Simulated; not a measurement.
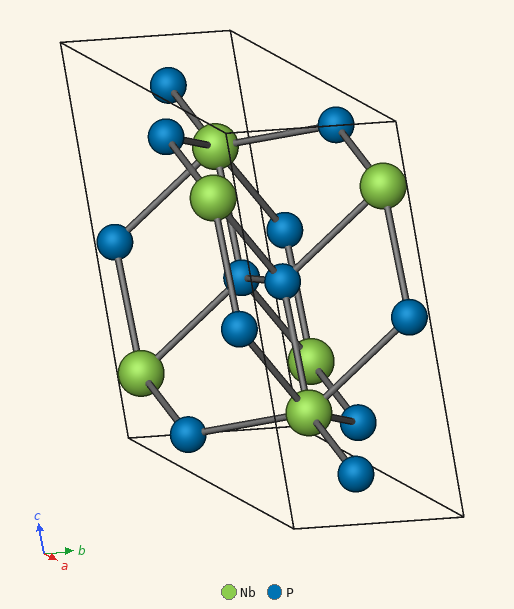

Crystal structure, ball-and-stick style, seen slightly off an axis. The lines enclose the conventional unit cell; boundary atoms appear with their images. Cell: a = 8.82 Å, b = 3.24 Å, c = 7.49 Å, α = 90.00°, β = 118.94°, γ = 90.00°.

Starting structure: a structure listed in the Materials Project. Earlier steps of the study may have refined or changed the cell and positions. A calculation with the program used it as input.

Q: Summary of the structure:

A: The formula is NbP₂. It is base-centred monoclinic, space group C2/m (No. 12). With Z = 4, the cell contains 4 Nb, 8 P. The Nb atoms are each bonded to eight P and one Nb (about 2.6 Å to P, 3.0 Å to Nb). P takes two kinds of site: 4i with five Nb at about 2.6 Å; 4i with three Nb and one P (about 2.6 Å to Nb, 2.2 Å to P). Some metal-metal contacts may not be counted. The bonds build a three-dimensional framework.

Computational set-up: unnamed code, DFT PBEsol, scalar-relativistic, plane waves, PAW, an energy cutoff of 420 eV, k-points about 0.18 Å⁻¹ apart, Gaussian smearing of 0.1 eV, no spin polarisation.

Q: What is the electronic character?

A: No gap: in this calculation bands cross the Fermi level.

Q: What does a Bader analysis give?

A: Nb +1.28 e; P -0.79 to -0.48 e.

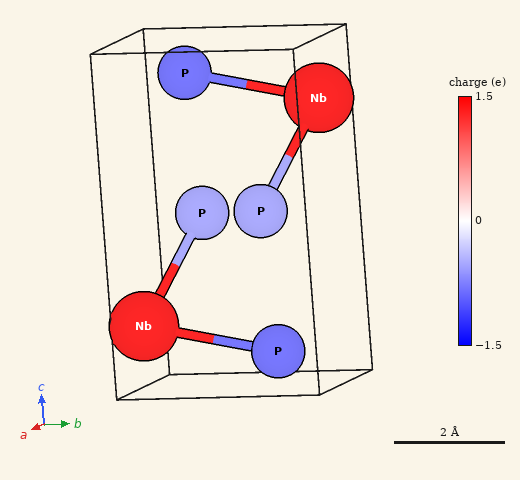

The atoms coloured by those charges. The run's cell of 6 atoms is drawn in a reduced setting, so axes and origin can differ from the first picture.

Q: Is this an equilibrium geometry for the method given?

A: Yes. All forces vanish to within 0.01 eV/Å. The pressure is 0.0 GPa, close to zero.

Cost: a run of the PBEsol single point behind this (6 atoms in its input) took 3.6 min (wall time) on one thread of Intel Xeon Platinum 8375C (Ice Lake), with a peak memory of 1.6 GiB. Command: `dft run input.yaml --threads 1 --pin off --max-ram 2560MiB --backend cpu --events-out ev --progress --plain --runs-dir out`. The host was shared, so the time is rough. The program was a development build.
